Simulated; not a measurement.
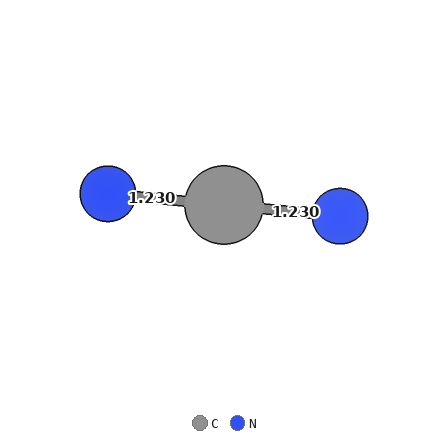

The surroundings of site C1 (at 0.000, 0.000, 0.000) in Li2CN2 (I4/mmm), with bond lengths in Å.

The cell is taken from a calculation's input that goes back to an entry of the Crystallography Open Database (an earlier step may have relaxed or displaced it).

```xyz
10
Lattice="3.6870 0.0000 0.0000 0.0000 3.6870 0.0000 0.0000 0.0000 8.6680" Properties=species:S:1:pos:R:3 pbc="T T T"
Li    0.0000    1.8435    2.1670
Li    1.8435    0.0000    2.1670
C     0.0000    0.0000    0.0000
N     0.0000    0.0000    1.2300
N     1.8435    1.8435    3.1040
Li    1.8435    0.0000    6.5010
Li    0.0000    1.8435    6.5010
C     1.8435    1.8435    4.3340
N     1.8435    1.8435    5.5640
N     0.0000    0.0000    7.4380
```

Bond valence s = exp((R0 − d)/b), R0 fitted to published crystal structures with b = 0.37 Å; R0 in Å: C4+–N 1.480.

Q: Calculate the bond-valence sum of C1 from the bonds drawn.

A: 2 × 1.965 = 3.93 v.u., against a formal valence of 4: a close match.

Further R0 (Å): Li+–N 1.616.

Q: And over the whole structure?

A:
```csv
site,"x, y, z",formal valence,bond-valence sum,difference
Li1,"0.000, 0.500, 0.250",+1,1.20,0.20
C1,"0.000, 0.000, 0.000",+4,3.95,-0.05
N1,"0.000, 0.000, 0.142",−3,3.17,0.17
```

These sums include all anions within 5 Å. The global instability index (root mean square of the differences over all atoms) is 0.17 v.u.: moderate strain, common in real structures. The cell was not relaxed for this table, and a volume that is off by a few per cent shifts all sums together.

The LDA single point behind this (5 atoms in its input) took 2.9 s on one thread (processor not recorded). The program was a development build.
